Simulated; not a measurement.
# Calculations on Li₃Au

### A change

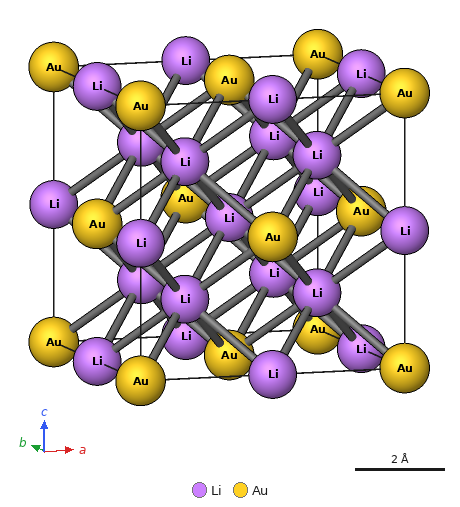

Reference structure: a symmetric starting cell of Li$_{3}$Au. Style: ball-and-stick. Shown: the conventional cell (4 times the calculation's cell), slightly off an axis. Lengths and directions refer to the drawn axes.

All numbers below come from an electronic-structure code, DFT PBE, scalar-relativistic, plane waves, PAW. Set-up: plane-wave cutoff 420 eV; k-point mesh 12 × 12 × 12; occupations gaussian; smearing width 0.1 eV; no spin polarisation.

The variant: All lengths are scaled by +0.9 % (volume +2.8 %), the atoms keeping their fractional coordinates. No relaxation follows. The starting cell wasn't computed here and needn't be at equilibrium, so the pressure needn't be due to the change alone.

The input:
```yaml
crystal:
  lattice:
    - [0.0, 3.17973712, 3.17973712]
    - [3.17973712, 0.0, 3.17973712]
    - [3.17973712, 3.17973712, 0.0]
  atoms:
    - { symbol: Li, position: [0.25, 0.25, 0.25] }
    - { symbol: Li, position: [0.75, 0.75, 0.75] }
    - { symbol: Li, position: [0.5, 0.5, 0.5] }
    - { symbol: Au, position: [0.0, 0.0, 0.0] }
basis:
  ecutwfc: 420
kpoints:
  mp_grid: { grid: [12, 12, 12] }
hamiltonian:
  xc: pbe
scf:
  occupations: { method: gaussian, width: 0.1 }
output:
  forces: true
  stress: true
  eigenvalues: true
  populations: true
```

Command:
```bash
dft run input.yaml --threads 1 --pin off --max-ram 1331MiB --backend cpu --events-out ev --progress --plain --runs-dir out
```

**What is the effect?**

Among the bonded contacts that change: Au–Li 2.729 → 2.754 Å, Li–Li 2.729 → 2.754 Å. The space group stays Fm-3m (No. 225). The pressure is −1.0 GPa (not all of it need come from the change, since the unchanged cell can be under pressure at this level too). All forces vanish by symmetry.

### A change

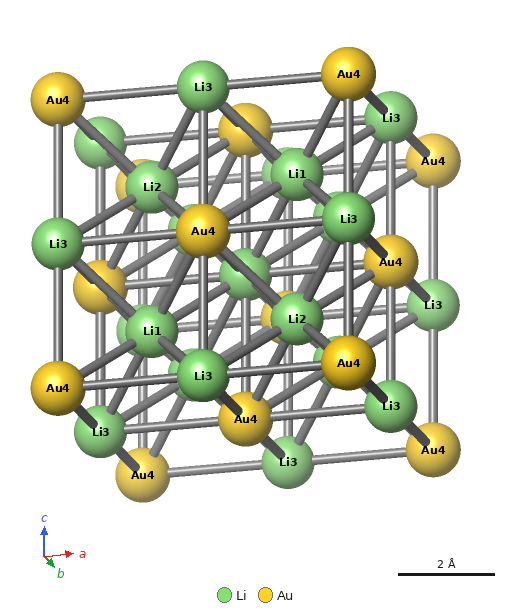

Reference structure: a symmetric starting cell of Li3Au. A ball-and-stick model of the conventional cell (4 times the calculation's cell), seen from a free direction. Lengths and directions refer to the drawn axes.

These are results of DFT PBE, scalar-relativistic, plane waves, PAW, not measurements. Settings: plane-wave cutoff 420 eV; k-point mesh 12 × 12 × 12; occupations gaussian; smearing width 0.1 eV; no spin polarisation.

The variant: All lengths are scaled by +5.0 % (volume +15.6 %), the atoms keeping their fractional coordinates. No relaxation follows. The starting cell wasn't computed here and needn't be at equilibrium, so the pressure needn't be due to the change alone.

Question: Predict the response.

Answer: The pressure is −3.7 GPa (not all of it need come from the change, since the unchanged cell can be under pressure at this level too). All forces vanish by symmetry. Among the bonded contacts that change: Au–Li 3.151 → 3.307 Å, Li–Li 2.729 → 2.864 Å, Au–Li 2.729 → 2.864 Å. The space group stays Fm-3m (No. 225).

The changed structure in the same view:

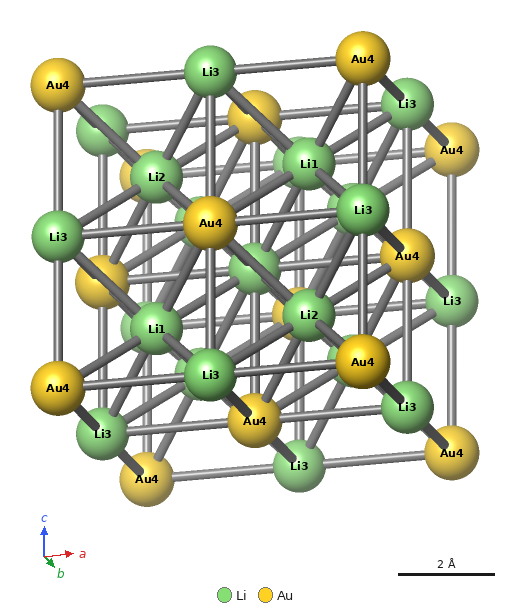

### Distortion

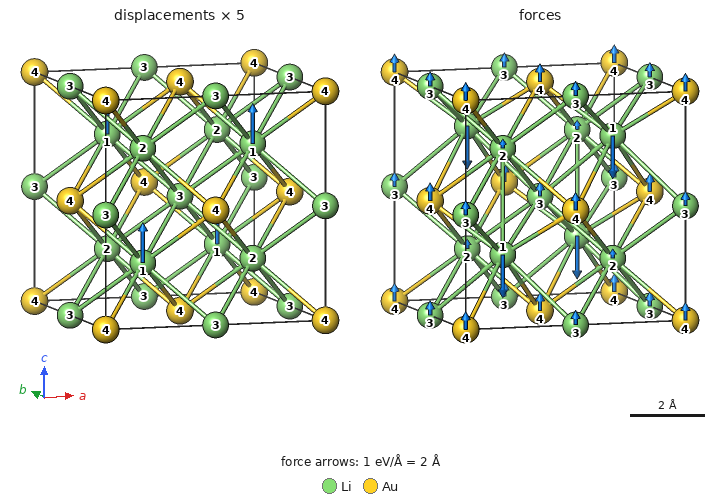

Left: a symmetric starting cell of Li$_{3}$Au, with blue arrows for the displacements applied to it. Right: the displaced structure with the computed forces. Style: ball-and-stick. Shown: the conventional cell (4 times the calculation's cell), slightly off an axis. Lengths and directions refer to the drawn axes.

Level of theory: DFT PBE, scalar-relativistic, plane waves, PAW. (plane-wave cutoff 420 eV; k-point mesh 10 × 10 × 10; occupations gaussian; smearing width 0.1 eV; no spin polarisation)

Q: Describe the distortion and the response.

A: A single atom, Li1, is moved by 0.23 Å along +c. No relaxation follows. The starting cell wasn't computed here and needn't be at equilibrium, so the pressure needn't be due to the change alone. Some distances before and after: Li–Li 3.151 → 2.926 Å, Li–Li 2.729 → 2.605 to 2.865 Å, Au–Li 2.729 → 2.605 to 2.865 Å. The space group (tolerance 0.01 Å) goes from Fm-3m (No. 225) to Imm2 (No. 44). The pressure is 0.3 GPa (not all of it need come from the change, since the unchanged cell can be under pressure at this level too). The principal stresses (compression positive) are 0.5 GPa along [1 1 0], 0.2 GPa along [1 −1 0], 0.1 GPa along c. The largest force is 0.61 eV/Å, on Li1, along −c. The forces mostly point back along the displacements (cosine −0.86).

Run times: 3 timed runs behind this (PBE single point; inputs of 4 atoms) took 8.9 to 26 s of wall time each, on one thread (processor not recorded). The program was a development build.
